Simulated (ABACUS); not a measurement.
**Geometry relaxation of MgB2 (part 2 of 2)**

Continued. System: MgB2 (3 atoms in the cell). Method: Kohn-Sham DFT of a periodic cell, PBE, SPMS ONCV 1.0 PBE, no spin polarisation (ABACUS 3.10.1); cutoff 1360.57 eV, 9×9×7 k-mesh, fermi-dirac of 0.05 eV. The structure derives from an entry of the Crystallography Open Database.

Log, continued:
```
 LCAO ALGORITHM --------------- ION=   1  ELEC=   7--------------------------------

 Density error is 3.07905889346e-07
----------------------------------------------------------
     Energy           Rydberg                 eV
----------------------------------------------------------
 E_KohnSham     -123.8221274073      -1684.6864712212
 E_Harris       -123.8221271836      -1684.6864681782
 E_Fermi        0.7036035326         9.5730171769
----------------------------------------------------------

 LCAO ALGORITHM --------------- ION=   1  ELEC=   8--------------------------------

 Density error is 5.44446893288e-08
----------------------------------------------------------
     Energy           Rydberg                 eV
----------------------------------------------------------
 E_KohnSham     -123.8221274072      -1684.6864712205
 E_KS(sigma->0) -123.8219484733      -1684.6840366995
 E_Harris       -123.8221267011      -1684.6864616128
 E_band         -21.3977945893       -291.1319310477
 E_one_elec     -64.1427635027       -872.7070691032
 E_Hartree      33.7985416694        459.8527507937
 E_xc           -19.5626908501       -266.1640637733
 E_Ewald        -73.9148568560       -1005.6632200957
 E_entropy(-TS) -0.0003578679        -0.0048690421
 E_descf        0.0000000000         0.0000000000
 E_exx          0.0000000000         0.0000000000
 E_Fermi        0.7036035965         9.5730180462
----------------------------------------------------------

 charge density convergence is achieved
 final etot is -1684.6864712 eV
 EFERMI = 9.5730180462 eV

 STATE ENERGY(eV) AND OCCUPATIONS    NSPIN == 1
 1/48 kpoint (Cartesian) = 0.0000 0.0000 0.0000 (824 pws)
       1       -65.9316     0.00352734
       2       -32.7057     0.00352734
       3       -32.7057     0.00352734
       4       -32.6654     0.00352734
       5       -2.89989     0.00352734
       6        6.57267     0.00352734
       7        9.92477    3.10281e-06
       8        9.92477    3.10281e-06
       9        11.2303    1.42052e-17
      10        15.8725    6.77585e-58
      11        15.8725    6.77585e-58
      12        17.8022    1.17286e-74

 2/48 kpoint (Cartesian) = -0.036058 0.020818 0.0000 (824 pws)
       1       -65.9312      0.0211640
       2       -32.7103      0.0211640
       3       -32.7068      0.0211640
       4       -32.6647      0.0211640
       5       -2.68679      0.0211640
       6        6.78753      0.0211640
       7        8.89162      0.0211640
       8        9.45173      0.0194449
       9        11.4088    2.40144e-18
      10        15.6984    1.32229e-55
      11        16.7800    5.33061e-65
      12        18.2385    1.14386e-77

 3/48 kpoint (Cartesian) = -0.072116 0.041636 0.0000 (827 pws)
       1       -65.9302      0.0211640
       2       -32.7219      0.0211640
       3       -32.7097      0.0211640
       4       -32.6630      0.0211640
       5       -2.04649      0.0211640
       6        6.74314      0.0211640
       7        7.41988      0.0211640
       8        8.56265      0.0211640
       9        11.9926    2.04007e-23
      10        15.0891    2.59114e-50
      11        17.0666    1.72473e-67
      12        18.9466    8.08064e-84

 4/48 kpoint (Cartesian) = -0.10817 0.062454 0.0000 (838 pws)
       1       -65.9291      0.0211640
       2       -32.7350      0.0211640
       3       -32.7128      0.0211640
       4       -32.6611      0.0211640
       5      -0.991839      0.0211640
       6        4.44747      0.0211640
       7        7.81636      0.0211640
       8        8.41178      0.0211640
       9        12.8804    3.96057e-31
      10        14.5748    7.60354e-46
      11        14.8321    4.42376e-48
      12        18.3679    8.58995e-79

 5/48 kpoint (Cartesian) = -0.14423 0.083273 0.0000 (838 pws)
       1       -65.9283      0.0211640
       2       -32.7435      0.0211640
       3       -32.7149      0.0211640
       4       -32.6598      0.0211640
       5       0.426463      0.0211640
       6        2.36860      0.0211640
       7        7.41666      0.0211640
       8        9.51190      0.0163486
       9        13.0219    2.33863e-32
      10        13.5272    9.55371e-37
      11        14.6738    1.04954e-46
      12        17.0479    2.51188e-67

 6/48 kpoint (Cartesian) = -0.036058 0.062454 0.0000 (822 pws)
       1       -65.9305      0.0211640
       2       -32.7180      0.0211640
       3       -32.7092      0.0211640
       4       -32.6635      0.0211640
       5       -2.26017      0.0211640
       6        7.21275      0.0211640
       7        7.60474      0.0211640
       8        8.42239      0.0211640
       9        11.8297    5.29883e-22
      10        16.0871    5.56355e-59
      11        16.9766    1.04536e-66
      12        17.6808    7.98576e-73

[... levels at 42 further k points ...]

 correction force for each atom along direction 1 is 5.17179e-15
 correction force for each atom along direction 2 is -2.43925e-14
 correction force for each atom along direction 3 is 3.76649e-14
------------------------------------------------------------------------------------------
 TOTAL-FORCE (eV/Angstrom)
------------------------------------------------------------------------------------------
                       Mg1         0.0000000000         0.0000000000         0.0000000000
                        B1         0.0000000000         0.0000000000         0.0000000000
                        B2         0.0000000000         0.0000000000         0.0000000000
------------------------------------------------------------------------------------------

----------------------------------------------------------------
 TOTAL-STRESS (KBAR)
----------------------------------------------------------------
         0.0051328527         0.0000000000         0.0000000000
         0.0000000000         0.0051328527         0.0000000000
         0.0000000000         0.0000000000         0.2282180388
----------------------------------------------------------------
 TOTAL-PRESSURE: 0.079495 KBAR

 --------------------------------------------
 !FINAL_ETOT_IS -1684.6864712205401702 eV
 --------------------------------------------
```

File opt.log:
```
       Step          Energy          fmax
LBFGS:    0    -1684.686346        0.033805
LBFGS:    1    -1684.686377        0.029087
LBFGS:    2    -1684.686471        0.001375
```

File mulliken.txt:
```
 0
CALCULATE THE MULLIkEN ANALYSIS FOR EACH ATOM
 Total charge:	16
Decomposed Mulliken populations
0                             Zeta of Mg              Spin 1
s                                      0              2.0035
s                                      1              0.1572
s                                      2             -0.1203
SUM OVER M+Zeta                                       2.0404

pz                                     0              1.9979
px                                     0              1.9986
py                                     0              1.9987
SUM OVER M                                            5.9952
pz                                     1              0.3560
px                                     1              0.4283
py                                     1              0.2979
SUM OVER M                                            1.0822
SUM OVER M+Zeta                                       7.0774

dz^2                                   0              0.0107
dxz                                    0              0.0304
dyz                                    0              0.0241
dx^2-y^2                               0              0.0110
dxy                                    0              0.0162
SUM OVER M                                            0.0924
SUM OVER M+Zeta                                       0.0924

SUM OVER M+Zeta+L                                     9.2103

Total Charge on atom:                 Mg              9.2103


1                              Zeta of B              Spin 1
s                                      0              1.5420
s                                      1             -0.0500
SUM OVER M+Zeta                                       1.4920

pz                                     0              0.6570
px                                     0              0.5906
py                                     0              0.6510
SUM OVER M                                            1.8986
pz                                     1             -0.0364
px                                     1             -0.1012
py                                     1             -0.0386
SUM OVER M                                           -0.1762
SUM OVER M+Zeta                                       1.7225

dz^2                                   0              0.0224
dxz                                    0              0.0340
dyz                                    0              0.0168
dx^2-y^2                               0              0.0546
dxy                                    0              0.0527
SUM OVER M                                            0.1804
SUM OVER M+Zeta                                       0.1804

SUM OVER M+Zeta+L                                     3.3949

Total Charge on atom:                  B              3.3949


2                              Zeta of B              Spin 1
s                                      0              1.5420
s                                      1             -0.0500
SUM OVER M+Zeta                                       1.4920

pz                                     0              0.6570
px                                     0              0.5906
py                                     0              0.6510
SUM OVER M                                            1.8986
pz                                     1             -0.0364
px                                     1             -0.1012
py                                     1             -0.0386
SUM OVER M                                           -0.1762
SUM OVER M+Zeta                                       1.7225

dz^2                                   0              0.0224
dxz                                    0              0.0340
dyz                                    0              0.0168
dx^2-y^2                               0              0.0546
dxy                                    0              0.0527
SUM OVER M                                            0.1804
SUM OVER M+Zeta                                       0.1804

SUM OVER M+Zeta+L                                     3.3949

Total Charge on atom:                  B              3.3949
```

Trajectory as extended XYZ (Å, eV, eV/Å), 3 frames, from step=0 to step=2:
```
3
Lattice="3.0850 0.0000 0.0000 -1.5425 2.6717 0.0000 0.0000 0.0000 3.5230" Properties=species:S:1:pos:R:3:forces:R:3 step=0 energy=-1684.68635 pressure_GPa=-0.39
Mg    0.0000    0.0000    0.0000    0.0000   0.0000   0.0000
B     1.5425    0.8906    1.7615    0.0000   0.0000   0.0000
B     0.0000    1.7811    1.7615    0.0000   0.0000   0.0000
3
Lattice="3.0845 0.0000 0.0000 -1.5423 2.6713 0.0000 0.0000 0.0000 3.5229" Properties=species:S:1:pos:R:3:forces:R:3 step=1 energy=-1684.68638 pressure_GPa=-0.34
Mg    0.0000    0.0000    0.0000    0.0000   0.0000   0.0000
B     1.5423    0.8904    1.7615    0.0000   0.0000   0.0000
B     0.0000    1.7808    1.7615    0.0000   0.0000   0.0000
3
Lattice="3.0815 0.0000 0.0000 -1.5407 2.6686 0.0000 0.0000 0.0000 3.5226" Properties=species:S:1:pos:R:3:forces:R:3 step=2 energy=-1684.68647 pressure_GPa=0.01
Mg    0.0000    0.0000    0.0000    0.0000   0.0000   0.0000
B     1.5407    0.8895    1.7613    0.0000   0.0000   0.0000
B     0.0000    1.7791    1.7613    0.0000   0.0000   0.0000
```

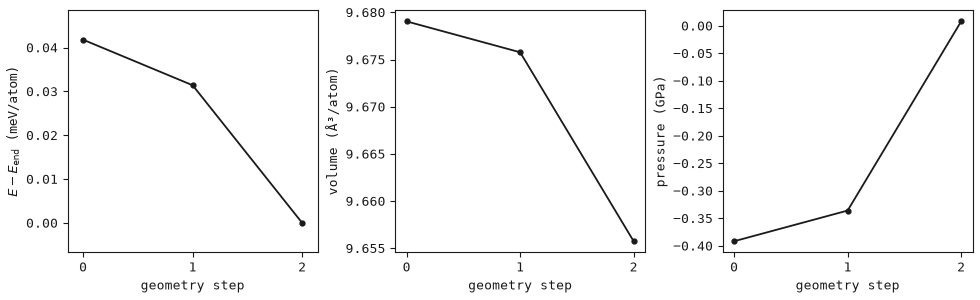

Figure 1. Progress of the relaxation, step by step (steps are counted from 0). The atoms keep their places relative to the cell (all moves are under 0.005 Å). The volume changes by −0.2 %, with a = b 3.085 → 3.081 Å (−0.1 %), c stays at 3.523 Å. The space group stays P6/mmm (No. 191). Over 2 geometry steps the energy falls by next to nothing (0.0 meV per atom). All forces vanish by symmetry, so only the cell relaxes. The pressure goes from −0.39 to 0.01 GPa. (Atoms are counted from 1 in the order of the input.)

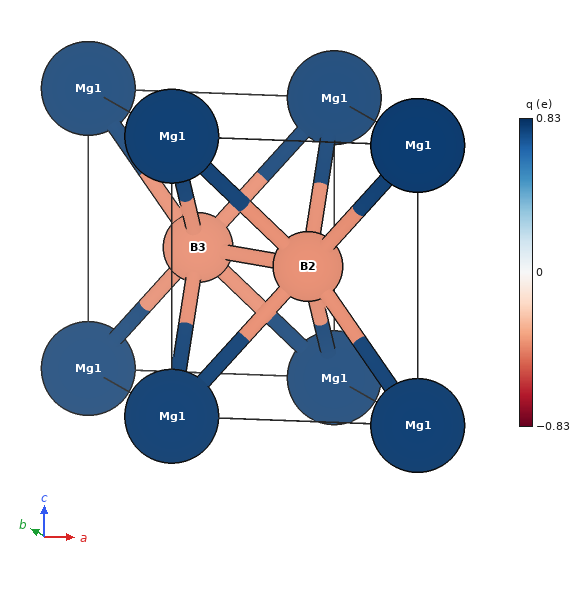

Figure 2. Mulliken charges, as the colour of each atom (ball-and-stick view of the cell of the calculation, seen slightly off an axis; atoms are numbered from 1 in the order of the input; Mulliken charges depend strongly on the basis). By element: Mg +0.79 and B −0.39 e.

This output came from the following input.

Input file:
```python
"""Relaxation by an ASE optimiser with ABACUS as a small file-based calculator."""
import re
import subprocess
import numpy as np
from ase.calculators.calculator import Calculator, all_changes
from ase.filters import FrechetCellFilter
from ase.io import read
from ase.optimize import LBFGS
from ase.stress import full_3x3_to_voigt_6_stress
from ase.units import Bohr, GPa

atoms = read("MgB2.cif")
atoms = atoms[(-atoms.numbers).argsort(kind="stable")]  # ABACUS lists atoms element by element
pseudo = {'Mg': '12_Mg_10_1.9_2.0_pbe_v1.0.upf', 'B': '05_B_3_1.5_1.7_pbe_n_v1.0.upf'}
orbital = {'Mg': 'Mg_confined-atom_8au_3s2p1d.orb', 'B': 'B_confined-atom_7au_2s2p1d.orb'}
magmoms = None
kmesh = [9, 9, 7]
params = {
    'suffix': 'MgB2',
    'calculation': 'scf',
    'basis_type': 'lcao',
    'pseudo_dir': './',
    'orbital_dir': './',
    'symmetry': 1,
    'dft_functional': 'pbe',
    'ecutwfc': 100,
    'pseudo_rcut': 7,
    'nspin': 1,
    'nbands': 12,
    'ks_solver': 'genelpa',
    'smearing_method': 'fd',
    'smearing_sigma': 0.00367493,
    'scf_thr': 1e-07,
    'scf_nmax': 100,
    'mixing_type': 'broyden',
    'mixing_beta': 0.7,
    'cal_force': 1,
    'cal_stress': 1,
    'out_mul': 1,
}


def write_input(atoms):
    symbols = atoms.get_chemical_symbols()
    elements = list(dict.fromkeys(symbols))
    lines = ["ATOMIC_SPECIES"] + [f"{e} {atoms.get_masses()[symbols.index(e)]:.4f} {pseudo[e]}" for e in elements]
    if orbital:
        lines += ["", "NUMERICAL_ORBITAL"] + [orbital[e] for e in elements]
    lines += ["", "LATTICE_CONSTANT", f"{1 / Bohr:.10f}", "", "LATTICE_VECTORS"]
    lines += [" ".join(f"{x:.10f}" for x in v) for v in atoms.cell]
    lines += ["", "ATOMIC_POSITIONS", "Direct"]
    for e in elements:
        lines += ["", e, "0.0", str(symbols.count(e))]
        for i, p in enumerate(atoms.get_scaled_positions(wrap=False)):
            if symbols[i] == e:
                mag = "" if magmoms is None else " mag " + " ".join(str(x) for x in (magmoms[i] if isinstance(magmoms[i], list) else [magmoms[i]]))
                lines.append(" ".join(f"{x:.10f}" for x in p) + " 1 1 1" + mag)
    open("STRU", "w").write("\n".join(lines) + "\n")
    open("KPT", "w").write("K_POINTS\n0\nGamma\n%d %d %d 0 0 0\n" % tuple(kmesh))
    open("INPUT", "w").write("INPUT_PARAMETERS\n" + "".join(f"{k:<20s}{v}\n" for k, v in params.items()))


class Abacus(Calculator):
    implemented_properties = ["energy", "free_energy", "forces", "stress"]

    def calculate(self, atoms=None, properties=("energy",), system_changes=all_changes):
        super().calculate(atoms, properties, system_changes)
        write_input(self.atoms)
        subprocess.run(['mpirun', '-np', '4', 'abacus'], check=True)
        log = open("OUT.MgB2/running_scf.log").read()
        if "charge density convergence is achieved" not in log:
            raise RuntimeError("SCF not converged")
        rows = lambda title, n: np.array([l.split()[-3:] for l in log.split(title)[-1].split("\n")[2:2 + n]], float)
        energy = float(re.findall(r"FINAL_ETOT_IS (\S+)", log)[-1])
        stress = -rows("TOTAL-STRESS", 3) / 10 * GPa  # ABACUS prints kbar, compression positive
        self.results = dict(energy=energy, free_energy=energy, forces=rows("TOTAL-FORCE", len(self.atoms)), stress=full_3x3_to_voigt_6_stress(stress))


atoms.calc = Abacus()
opt = LBFGS(FrechetCellFilter(atoms), logfile="opt.log", trajectory="relax.traj")
print("optimiser converged:", opt.run(fmax=0.02, steps=60))
```

File MgB2.cif:
```
data_MgB2
_cell_length_a 3.08500000
_cell_length_b 3.08500000
_cell_length_c 3.52300000
_cell_angle_alpha 90.00000000
_cell_angle_beta 90.00000000
_cell_angle_gamma 120.00000000
_space_group_name_H-M_alt 'P1'
_space_group_name_Hall 'P 1'
_space_group_IT_number 1
loop_
_space_group_symop_operation_xyz
'x,y,z'
loop_
_atom_site_label
_atom_site_type_symbol
_atom_site_symmetry_multiplicity
_atom_site_Wyckoff_symbol
_atom_site_fract_x
_atom_site_fract_y
_atom_site_fract_z
_atom_site_occupancy
Mg1 Mg 1 a 0.0000000000 0.0000000000 0.0000000000 1
B1 B 1 a 0.6666666667 0.3333333333 0.5000000000 1
B2 B 1 a 0.3333333333 0.6666666667 0.5000000000 1
```

File INPUT:
```
INPUT_PARAMETERS
suffix              MgB2
calculation         scf
basis_type          lcao
pseudo_dir          ./
orbital_dir         ./
symmetry            1
dft_functional      pbe
ecutwfc             100
pseudo_rcut         7
nspin               1
nbands              12
ks_solver           genelpa
smearing_method     fd
smearing_sigma      0.00367493
scf_thr             1e-07
scf_nmax            100
mixing_type         broyden
mixing_beta         0.7
cal_force           1
cal_stress          1
out_mul             1
```

File STRU:
```
ATOMIC_SPECIES
Mg 24.3050 12_Mg_10_1.9_2.0_pbe_v1.0.upf
B 10.8100 05_B_3_1.5_1.7_pbe_n_v1.0.upf

NUMERICAL_ORBITAL
Mg_confined-atom_8au_3s2p1d.orb
B_confined-atom_7au_2s2p1d.orb

LATTICE_CONSTANT
1.8897261258

LATTICE_VECTORS
3.0814506056 0.0000000000 0.0000000000
-1.5407253028 2.6686145049 0.0000000000
0.0000000000 0.0000000000 3.5226203897

ATOMIC_POSITIONS
Direct

Mg
0.0
1
0.0000000000 0.0000000000 0.0000000000 1 1 1

B
0.0
2
0.6666666667 0.3333333333 0.5000000000 1 1 1
0.3333333333 0.6666666667 0.5000000000 1 1 1
```

File KPT:
```
K_POINTS
0
Gamma
9 9 7 0 0 0
```

Command:
```bash
OMP_NUM_THREADS=1 python run_abacus.py > log
```

Results in brief:

```tsv
quantity	value
outcome	converged
space group (tolerance 0.01 Å)	P6/mmm (191)
electrons treated	16
free energy	−1684.6865 eV
Fermi energy	9.573 eV
gap on the k-point mesh	none (metallic)
pressure	0.01 GPa
final volume	28.97 Å³
largest force (length of the vector) at the end	under 0.001 eV/Å
final cell	a = 3.081 Å, b = 3.081 Å, c = 3.523 Å, α = 90.00°, β = 90.00°, γ = 120.00°
hardware	4 threads of Intel Xeon (Granite Rapids), 64 GiB of memory available, shared host
```

Notes:

Points of doubt noted for this run: home made orbitals.
